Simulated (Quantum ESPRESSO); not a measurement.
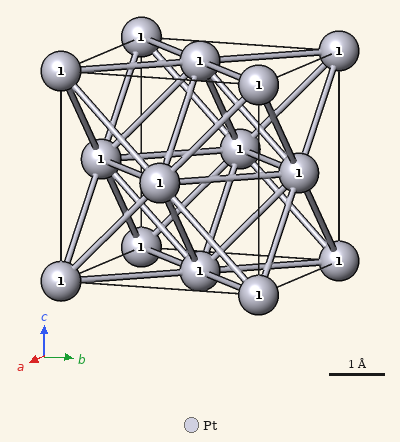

Figure 1. The input geometry (ball-and-stick view of the cell 4 times as large as that of the calculation, set on its symmetry axes, seen slightly off an axis; atoms are numbered from 1 in the order of the input). An atom can appear more than once, as a periodic image.

# Electronic-structure run of Pt (part 1 of 2)

- system: Pt (Fm-3m, 1 atom in the cell)
- method: Kohn-Sham DFT of a periodic cell, PBE, PseudoDojo 0.4.1 SR PBE standard, no spin polarisation (Quantum ESPRESSO 7.5)

The structure derives from an entry of the Crystallography Open Database.

What the program printed
```
This program is part of the open-source Quantum ESPRESSO suite
     for quantum simulation of materials; please cite
         "P. Giannozzi et al., J. Phys.:Condens. Matter 21 395502 (2009);
         "P. Giannozzi et al., J. Phys.:Condens. Matter 29 465901 (2017);
         "P. Giannozzi et al., J. Chem. Phys. 152 154105 (2020);
          URL
     in publications or presentations arising from this work. More details at

     Message from routine setup:
     using ibrav=0 with symmetry is DISCOURAGED, use correct ibrav instead

     G-vector sticks info
     --------------------
     sticks:   dense  smooth     PW     G-vecs:    dense   smooth      PW
     Sum         649     649    199                10657    10657    1837

     Using Slab Decomposition

     bravais-lattice index     =            0
     lattice parameter (alat)  =       5.2405  a.u.
     unit-cell volume          =     101.7637 (a.u.)^3
     number of atoms/cell      =            1
     number of atomic types    =            1
     number of electrons       =        18.00
     number of Kohn-Sham states=           15
     kinetic-energy cutoff     =      84.0000  Ry
     charge density cutoff     =     336.0000  Ry
     scf convergence threshold =      2.0E-10
     mixing beta               =       0.5000
     number of iterations used =            8  plain     mixing
     Exchange-correlation= PBE
                           (   1   4   3   4   0   0   0)

     celldm(1)=   5.240459  celldm(2)=   0.000000  celldm(3)=   0.000000
     celldm(4)=   0.000000  celldm(5)=   0.000000  celldm(6)=   0.000000

     crystal axes: (cart. coord. in units of alat)
               a(1) = (   0.000000   0.707107   0.707107 )
               a(2) = (   0.707107   0.000000   0.707107 )
               a(3) = (   0.707107   0.707107   0.000000 )

     reciprocal axes: (cart. coord. in units 2 pi/alat)
               b(1) = ( -0.707107  0.707107  0.707107 )
               b(2) = (  0.707107 -0.707107  0.707107 )
               b(3) = (  0.707107  0.707107 -0.707107 )

     PseudoPot. # 1 for Pt read from file:
     Pt.upf
     Pseudo is Norm-conserving + core correction, Zval = 18.0
     Generated using ONCVPSP code by D. R. Hamann
     Using radial grid of 1374 points,  8 beta functions with:
                l(1) =   0
                l(2) =   0
                l(3) =   1
                l(4) =   1
                l(5) =   2
                l(6) =   2
                l(7) =   3
                l(8) =   3

     atomic species   valence    mass     pseudopotential
     Pt               18.00   195.08400     Pt( 1.00)

     48 Sym. Ops., with inversion, found

   Cartesian axes

     site n.     atom                  positions (alat units)
         1        Pt     tau(   1) = (   0.0000000   0.0000000   0.0000000  )

     number of k points=    72  Fermi-Dirac smearing, width (Ry)=  0.0037
                       cart. coord. in units 2pi/alat
        k(    1) = (   0.0000000   0.0000000   0.0000000), wk =   0.0011574
        k(    2) = (   0.0589256   0.0589256  -0.0589256), wk =   0.0092593
        k(    3) = (   0.1178511   0.1178511  -0.1178511), wk =   0.0092593
        k(    4) = (   0.1767767   0.1767767  -0.1767767), wk =   0.0092593
        k(    5) = (   0.2357023   0.2357023  -0.2357023), wk =   0.0092593
        k(    6) = (   0.2946278   0.2946278  -0.2946278), wk =   0.0092593
        k(    7) = (  -0.3535534  -0.3535534   0.3535534), wk =   0.0046296
        k(    8) = (   0.1178511   0.0000000  -0.0000000), wk =   0.0069444
        k(    9) = (   0.1767767   0.0589256  -0.0589256), wk =   0.0277778
        k(   10) = (   0.2357023   0.1178511  -0.1178511), wk =   0.0277778
        k(   11) = (   0.2946278   0.1767767  -0.1767767), wk =   0.0277778
        k(   12) = (   0.3535534   0.2357023  -0.2357023), wk =   0.0277778
        k(   13) = (  -0.2946278  -0.4124790   0.4124790), wk =   0.0277778
        k(   14) = (  -0.2357023  -0.3535534   0.3535534), wk =   0.0277778
        k(   15) = (  -0.1767767  -0.2946278   0.2946278), wk =   0.0277778
        k(   16) = (  -0.1178511  -0.2357023   0.2357023), wk =   0.0277778
        k(   17) = (  -0.0589256  -0.1767767   0.1767767), wk =   0.0277778
        k(   18) = (  -0.0000000  -0.1178511   0.1178511), wk =   0.0138889
        k(   19) = (   0.2357023   0.0000000  -0.0000000), wk =   0.0069444
        k(   20) = (   0.2946278   0.0589256  -0.0589256), wk =   0.0277778
        k(   21) = (   0.3535534   0.1178511  -0.1178511), wk =   0.0277778
        k(   22) = (   0.4124790   0.1767767  -0.1767767), wk =   0.0277778
        k(   23) = (  -0.2357023  -0.4714045   0.4714045), wk =   0.0277778
        k(   24) = (  -0.1767767  -0.4124790   0.4124790), wk =   0.0277778
        k(   25) = (  -0.1178511  -0.3535534   0.3535534), wk =   0.0277778
        k(   26) = (  -0.0589256  -0.2946278   0.2946278), wk =   0.0277778
        k(   27) = (   0.0000000  -0.2357023   0.2357023), wk =   0.0138889
        k(   28) = (   0.3535534   0.0000000   0.0000000), wk =   0.0069444
        k(   29) = (   0.4124790   0.0589256  -0.0589256), wk =   0.0277778
        k(   30) = (   0.4714045   0.1178511  -0.1178511), wk =   0.0277778
        k(   31) = (  -0.1767767  -0.5303301   0.5303301), wk =   0.0277778
        k(   32) = (  -0.1178511  -0.4714045   0.4714045), wk =   0.0277778
        k(   33) = (  -0.0589256  -0.4124790   0.4124790), wk =   0.0277778
        k(   34) = (   0.0000000  -0.3535534   0.3535534), wk =   0.0138889
        k(   35) = (   0.4714045   0.0000000  -0.0000000), wk =   0.0069444
        k(   36) = (   0.5303301   0.0589256  -0.0589256), wk =   0.0277778
        k(   37) = (  -0.1178511  -0.5892557   0.5892557), wk =   0.0277778
        k(   38) = (  -0.0589256  -0.5303301   0.5303301), wk =   0.0277778
        k(   39) = (  -0.0000000  -0.4714045   0.4714045), wk =   0.0138889
        k(   40) = (   0.5892557   0.0000000  -0.0000000), wk =   0.0069444
        k(   41) = (  -0.0589256  -0.6481812   0.6481812), wk =   0.0277778
        k(   42) = (   0.0000000  -0.5892557   0.5892557), wk =   0.0138889
        k(   43) = (  -0.7071068   0.0000000   0.0000000), wk =   0.0034722
        k(   44) = (   0.2357023   0.1178511   0.0000000), wk =   0.0277778
        k(   45) = (   0.2946278   0.1767767  -0.0589256), wk =   0.0555556
        k(   46) = (   0.3535534   0.2357023  -0.1178511), wk =   0.0555556
        k(   47) = (  -0.2946278  -0.4124790   0.5303301), wk =   0.0555556
        k(   48) = (  -0.2357023  -0.3535534   0.4714045), wk =   0.0277778
        k(   49) = (   0.3535534   0.1178511   0.0000000), wk =   0.0277778
        k(   50) = (   0.4124790   0.1767767  -0.0589256), wk =   0.0555556
        k(   51) = (  -0.2357023  -0.4714045   0.5892557), wk =   0.0555556
        k(   52) = (  -0.1767767  -0.4124790   0.5303301), wk =   0.0555556
        k(   53) = (  -0.1178511  -0.3535534   0.4714045), wk =   0.0555556
        k(   54) = (  -0.0589256  -0.2946278   0.4124790), wk =   0.0555556
        k(   55) = (   0.0000000  -0.2357023   0.3535534), wk =   0.0277778
        k(   56) = (   0.4714045   0.1178511  -0.0000000), wk =   0.0277778
        k(   57) = (  -0.1767767  -0.5303301   0.6481812), wk =   0.0555556
        k(   58) = (  -0.1178511  -0.4714045   0.5892557), wk =   0.0555556
        k(   59) = (  -0.0589256  -0.4124790   0.5303301), wk =   0.0555556
        k(   60) = (  -0.0000000  -0.3535534   0.4714045), wk =   0.0277778
        k(   61) = (  -0.1178511  -0.5892557   0.7071068), wk =   0.0277778
        k(   62) = (  -0.0589256  -0.5303301   0.6481812), wk =   0.0555556
        k(   63) = (  -0.0000000  -0.4714045   0.5892557), wk =   0.0277778
        k(   64) = (  -0.7071068   0.1178511  -0.0000000), wk =   0.0138889
        k(   65) = (  -0.2357023  -0.4714045   0.7071068), wk =   0.0277778
        k(   66) = (  -0.1767767  -0.4124790   0.6481812), wk =   0.0555556
        k(   67) = (  -0.1178511  -0.3535534   0.5892557), wk =   0.0277778
        k(   68) = (  -0.1178511  -0.4714045   0.7071068), wk =   0.0277778
        k(   69) = (  -0.0589256  -0.4124790   0.6481812), wk =   0.0555556
        k(   70) = (   0.0000000  -0.3535534   0.5892557), wk =   0.0277778
        k(   71) = (  -0.7071068   0.2357023   0.0000000), wk =   0.0138889
        k(   72) = (  -0.7071068   0.3535534   0.0000000), wk =   0.0069444

     Dense  grid:    10657 G-vectors     FFT dimensions: (  32,  32,  32)

     Initial potential from superposition of free atoms

     starting charge      17.9998, renormalised to      18.0000
     Starting wfcs are   10 randomized atomic wfcs +    5 random wfcs

     Self-consistent Calculation

     iteration #  1     ecut=    84.00 Ry     beta= 0.50
     Davidson diagonalization with overlap
     ethr =  1.00E-02,  avg # of iterations =  4.5

     Threshold (ethr) on eigenvalues was too large:
     Diagonalizing with lowered threshold

     Davidson diagonalization with overlap
     ethr =  4.29E-04,  avg # of iterations =  1.3

     total energy              =    -261.16773319 Ry
     estimated scf accuracy    <       0.07650292 Ry

     iteration #  2     ecut=    84.00 Ry     beta= 0.50
     Davidson diagonalization with overlap
     ethr =  4.25E-04,  avg # of iterations =  2.0

     total energy              =    -261.18406727 Ry
     estimated scf accuracy    <       0.00255280 Ry

     iteration #  3     ecut=    84.00 Ry     beta= 0.50
     Davidson diagonalization with overlap
     ethr =  1.42E-05,  avg # of iterations =  2.7

     total energy              =    -261.18434987 Ry
     estimated scf accuracy    <       0.00041355 Ry

     iteration #  4     ecut=    84.00 Ry     beta= 0.50
     Davidson diagonalization with overlap
     ethr =  2.30E-06,  avg # of iterations =  2.3

     total energy              =    -261.18437642 Ry
     estimated scf accuracy    <       0.00000469 Ry

     iteration #  5     ecut=    84.00 Ry     beta= 0.50
     Davidson diagonalization with overlap
     ethr =  2.61E-08,  avg # of iterations =  2.0

     total energy              =    -261.18437787 Ry
     estimated scf accuracy    <       0.00000051 Ry

     iteration #  6     ecut=    84.00 Ry     beta= 0.50
     Davidson diagonalization with overlap
     ethr =  2.82E-09,  avg # of iterations =  1.2

     total energy              =    -261.18437789 Ry
     estimated scf accuracy    <       0.00000001 Ry

     iteration #  7     ecut=    84.00 Ry     beta= 0.50
     Davidson diagonalization with overlap
     ethr =  7.08E-11,  avg # of iterations =  2.1

     total energy              =    -261.18437790 Ry
     estimated scf accuracy    <          5.5E-09 Ry

     iteration #  8     ecut=    84.00 Ry     beta= 0.50
     Davidson diagonalization with overlap
     ethr =  3.06E-11,  avg # of iterations =  2.0

     End of self-consistent calculation

          k = 0.0000 0.0000 0.0000 (  1363 PWs)   bands (ev):

   -75.0503 -28.9663 -28.9663 -28.9663  13.3444  19.7923  19.7923  19.7923
    21.9561  21.9561  38.1975  43.1420  43.1420  43.1420  48.4726

          k = 0.0589 0.0589-0.0589 (  1327 PWs)   bands (ev):

   -75.0481 -28.9986 -28.9709 -28.9709  13.6230  19.6715  19.9004  19.9004
    21.8979  21.8979  38.6209  41.8234  43.5649  43.5649  49.8348

          k = 0.1179 0.1179-0.1179 (  1330 PWs)   bands (ev):

   -75.0420 -29.0865 -28.9836 -28.9836  14.3950  19.4299  20.1205  20.1205
    21.8509  21.8509  39.4607  39.6172  44.7411  44.7411  48.4560

          k = 0.1768 0.1768-0.1768 (  1332 PWs)   bands (ev):

   -75.0338 -29.2052 -29.0008 -29.0008  15.3957  19.4394  20.1665  20.1665
    22.1334  22.1334  36.8746  39.9267  46.1633  46.1633  47.0393

          k = 0.2357 0.2357-0.2357 (  1326 PWs)   bands (ev):

   -75.0255 -29.3224 -29.0180 -29.0180  16.0710  19.9892  19.9892  20.2917
    22.7622  22.7622  33.8996  38.9700  44.9152  44.9152  48.5527

          k = 0.2946 0.2946-0.2946 (  1326 PWs)   bands (ev):

   -75.0195 -29.4073 -29.0306 -29.0306  16.2385  19.8014  19.8014  21.9751
    23.3771  23.3771  30.9505  38.0791  43.1850  43.1850  50.9572

          k =-0.3536-0.3536 0.3536 (  1350 PWs)   bands (ev):

   -75.0173 -29.4382 -29.0352 -29.0352  16.2450  19.7276  19.7276  23.0874
    23.6324  23.6324  29.4239  37.7681  42.5382  42.5382  51.7900

          k = 0.1179 0.0000-0.0000 (  1331 PWs)   bands (ev):

   -75.0473 -28.9977 -28.9783 -28.9783  13.7168  19.5498  19.9854  19.9854
    21.6868  22.0545  38.7753  42.2439  43.1964  43.1964  50.5849

          k = 0.1768 0.0589-0.0589 (  1329 PWs)   bands (ev):

   -75.0426 -29.0631 -28.9933 -28.9871  14.3311  19.2839  20.2109  20.2263
    21.4604  22.1422  39.6216  40.4798  43.5020  44.1735  49.3644

          k = 0.2357 0.1179-0.1179 (  1338 PWs)   bands (ev):

   -75.0351 -29.1694 -29.0120 -29.0019  15.2965  19.1116  20.2297  20.3710
    21.6675  22.3999  37.9898  40.3332  43.9739  45.1391  47.6709

          k = 0.2946 0.1768-0.1768 (  1330 PWs)   bands (ev):

   -75.0268 -29.2844 -29.0292 -29.0216  16.1439  19.5019  19.9448  20.2665
    22.4977  22.9392  35.0448  39.6438  43.5006  45.0355  48.8192

          k = 0.3536 0.2357-0.2357 (  1320 PWs)   bands (ev):

   -75.0200 -29.3776 -29.0410 -29.0403  16.4400  19.6737  20.0653  20.6911
    23.4741  23.6734  31.9017  38.6627  42.4705  43.4981  50.0265

          k =-0.2946-0.4125 0.4125 (  1329 PWs)   bands (ev):

   -75.0165 -29.4249 -29.0547 -29.0426  16.4657  19.5502  19.9266  21.7533
    23.6486  24.8975  29.5535  38.1808  42.0719  42.1648  51.2736

          k =-0.2357-0.3536 0.3536 (  1325 PWs)   bands (ev):

   -75.0173 -29.4147 -29.0590 -29.0352  16.4723  19.6026  19.9246  21.6095
    23.3083  24.7349  30.1705  38.2740  41.6393  43.0487  50.4848

          k =-0.1768-0.2946 0.2946 (  1322 PWs)   bands (ev):

   -75.0220 -29.3496 -29.0525 -29.0203  16.4078  19.7903  20.0687  20.3723
    22.5989  23.8302  32.9602  38.9222  42.2640  45.0590  48.0344

          k =-0.1179-0.2357 0.2357 (  1327 PWs)   bands (ev):

   -75.0296 -29.2465 -29.0366 -29.0017  15.9258  19.3352  20.0887  20.2889
    21.8398  22.9853  36.0629  39.9142  43.4825  45.6755  47.8474

          k =-0.0589-0.1768 0.1768 (  1332 PWs)   bands (ev):

   -75.0378 -29.1331 -29.0148 -28.9845  14.9561  19.2068  20.2235  20.3223
    21.4642  22.3375  38.7413  40.1345  43.5947  46.1738  46.4685

          k =-0.0000-0.1179 0.1179 (  1327 PWs)   bands (ev):

   -75.0446 -29.0420 -28.9908 -28.9732  14.0708  19.4581  20.0572  20.1005
    21.6328  22.0386  39.2537  40.7634  43.2084  44.6941  49.2782

          k = 0.2357 0.0000-0.0000 (  1319 PWs)   bands (ev):

   -75.0393 -29.0825 -29.0111 -29.0111  14.7585  18.9392  20.5527  20.5527
    21.0376  22.3307  40.3412  41.3166  42.7401  42.7401  49.6811

          k = 0.2946 0.0589-0.0589 (  1325 PWs)   bands (ev):

   -75.0331 -29.1590 -29.0321 -29.0290  15.5753  18.6245  20.3882  20.8581
    21.3891  22.5794  39.4653  41.2083  42.1757  43.1094  47.3369

          k = 0.3536 0.1179-0.1179 (  1319 PWs)   bands (ev):

   -75.0255 -29.2559 -29.0517 -29.0506  16.4774  18.6006  19.8965  20.8770
    22.5208  23.0689  36.4201  40.6125  41.5034  43.4613  47.8999

          k = 0.4125 0.1768-0.1768 (  1322 PWs)   bands (ev):

   -75.0188 -29.3409 -29.0794 -29.0618  16.9203  19.1238  19.6592  20.6942
    23.5668  24.1182  33.0287  39.5140  40.9129  42.7532  50.0639

          k =-0.2357-0.4714 0.4714 (  1324 PWs)   bands (ev):

   -75.0145 -29.3914 -29.1050 -29.0627  17.0055  19.1368  20.3840  20.5031
    23.6942  26.0523  30.0425  38.7592  40.9902  41.3914  50.7297

          k =-0.1768-0.4125 0.4125 (  1317 PWs)   bands (ev):

   -75.0140 -29.3955 -29.1206 -29.0530  17.0639  19.1505  20.4134  20.6982
    23.2948  26.6113  29.6109  38.3794  40.4745  42.1071  50.3071

          k =-0.1179-0.3536 0.3536 (  1323 PWs)   bands (ev):

   -75.0173 -29.3541 -29.1201 -29.0354  17.1110  19.3453  20.0155  20.4728
    22.5172  25.3255  32.2697  38.4578  40.4808  44.1997  47.7402

          k =-0.0589-0.2946 0.2946 (  1328 PWs)   bands (ev):

   -75.0235 -29.2811 -29.1004 -29.0144  16.8287  19.0455  19.7681  20.6829
    21.6382  24.1865  35.2991  39.0492  41.4116  45.1455  46.8423

          k = 0.0000-0.2357 0.2357 (  1341 PWs)   bands (ev):

   -75.0310 -29.2002 -29.0619 -28.9958  15.9058  18.9312  20.0967  20.7985
    21.0969  23.1407  37.6575  40.0341  43.2887  43.3021  48.0922

          k = 0.3536 0.0000 0.0000 (  1331 PWs)   bands (ev):

   -75.0283 -29.1957 -29.0558 -29.0558  16.1067  18.2013  20.5745  21.4495
    21.4495  22.7271  40.7149  40.7149  41.0474  42.4841  44.5941

          k = 0.4125 0.0589-0.0589 (  1317 PWs)   bands (ev):
```

Time and hardware: a run of the PBE band structure behind this needed 20 s (wall time) on one thread of Arm Neoverse V2. The host was shared with other jobs.
